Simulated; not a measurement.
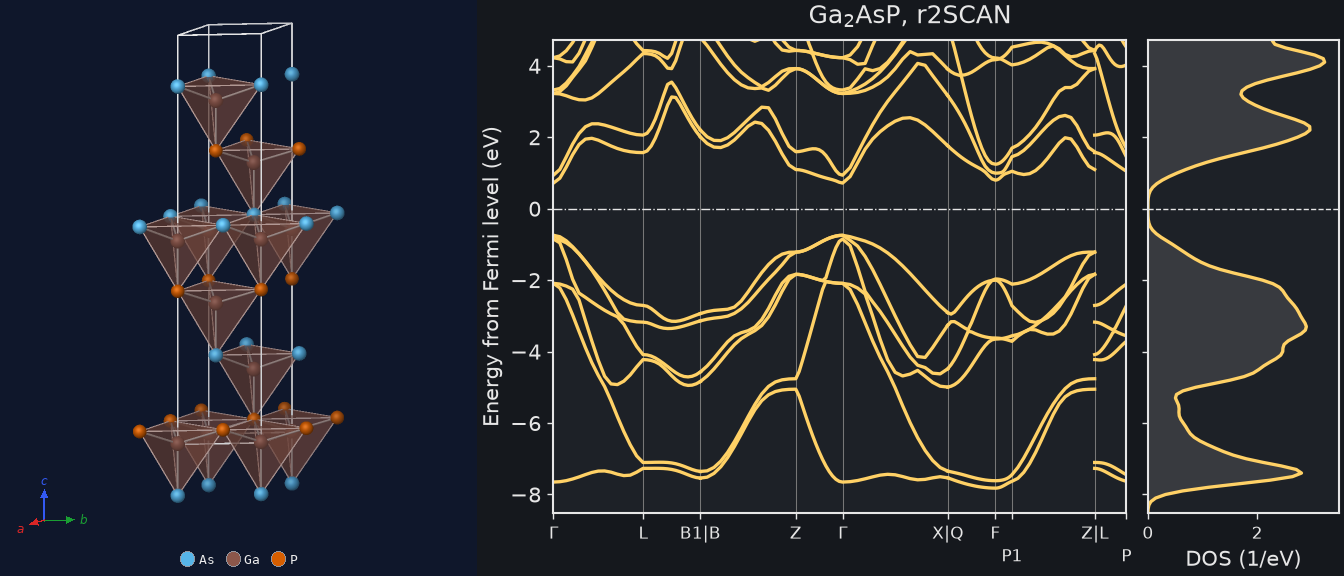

Band structure and density of states, beside the structure. Energies are counted from the Fermi level. The DOS curve is built from the levels of the k mesh with Gaussians 0.55 eV wide, which also blur the band edges; ripples of that width can come from the mesh.

Calculation on Ga2AsP, space group R3m (No. 160), 4 atoms in the primitive cell; a = 3.930 Å, c = 19.252 Å (hexagonal axes).

Computed with an electronic-structure code: r2SCAN, built-in PAW, no spin polarisation, no spin-orbit coupling, 8×8×8 k mesh, 500 eV cutoff, Fermi-Dirac smearing of 0.05 eV.

> What does the band structure say about the gap?

A semiconductor. The gap along this path is 1.46 eV and direct: both edges lie at Γ. At F the lowest conduction band lies only 0.08 eV higher.

> How much do the top valence band and the lowest conduction band disperse along the path?

The top valence band spans 2.4 eV and the lowest conduction band 2.4 eV.

> What are the direct gaps at P, Γ and F?

The direct gaps are 3.16 eV at P, 1.46 eV at Γ and 2.77 eV at F.

Spin-orbit coupling is left out, which matters for As. The PAW data sets were made with another functional. LDA, GGA and most meta-GGA functionals understate gaps. The cell comes from a database of computed structures, and whether it is the stable form of this composition wasn't checked. In reduced coordinates of the cell that was run, L is (0.5, 0, 0), B1 is (0.5, 0.188, −0.188), B is (0.812, 0.5, 0.188), Z is (0.5, 0.5, 0.5), X is (0.344, 0, −0.344), Q is (0.656, 0.344, 0), F is (0.5, 0.5, 0), P1 is (0.656, 0.656, 0.188) and P is (0.812, 0.344, 0.344).

A run of the r2SCAN band structure behind this (4 atoms in its input) took 27 s (wall time) on 2 threads of Intel Xeon Platinum 8375C (Ice Lake), with a peak memory of 0.63 GiB. Launch command: `dft run input.yaml --threads 2 --pin off --max-ram 5632MiB --backend cpu --events-out ev --progress --plain --runs-dir out`. The host was shared with other jobs. The program was a development build.
